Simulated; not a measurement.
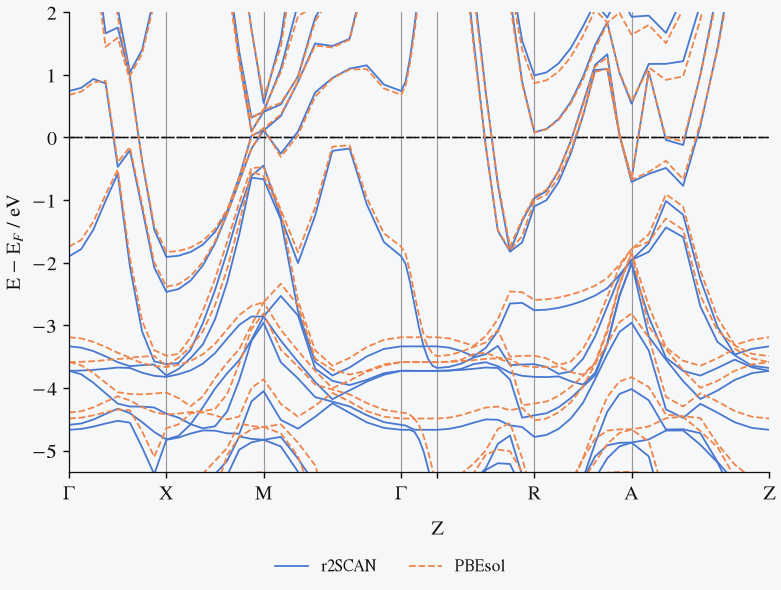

Band structures of CuAl₃, space group P4/mmm, 4 atoms in the cell (a = 2.778 Å, c = 7.513 Å (tetragonal axes)), by two methods on the same cell. Each is counted from its own Fermi level.

> How do the methods compare?

Both give a metal. Levels within 1 eV of the Fermi level in either run differ by 0.05 eV on average and by 0.26 eV at most (between A and Z). Filled levels 1 to 5 eV under it lie 0.17 eV higher on average in PBEsol than in r2SCAN.

Settings. r2SCAN: all-electron LAPW, no spin polarisation, no spin-orbit coupling, 10×10×4 k mesh, Fermi-Dirac smearing of 0.05 eV. PBEsol: all-electron LAPW, no spin polarisation, no spin-orbit coupling, 10×10×4 k mesh, Fermi-Dirac smearing of 0.05 eV.

The cell comes from a database of computed structures, and whether it is the stable form of this composition wasn't checked.

Wall time of the runs with 4 atoms in the input: PBEsol band structure, 15 s; r2SCAN band structure, 16 s. They ran on 2 threads of Arm Neoverse V2. This isn't a like-for-like benchmark. The hosts were shared with other jobs. The program was a development build.
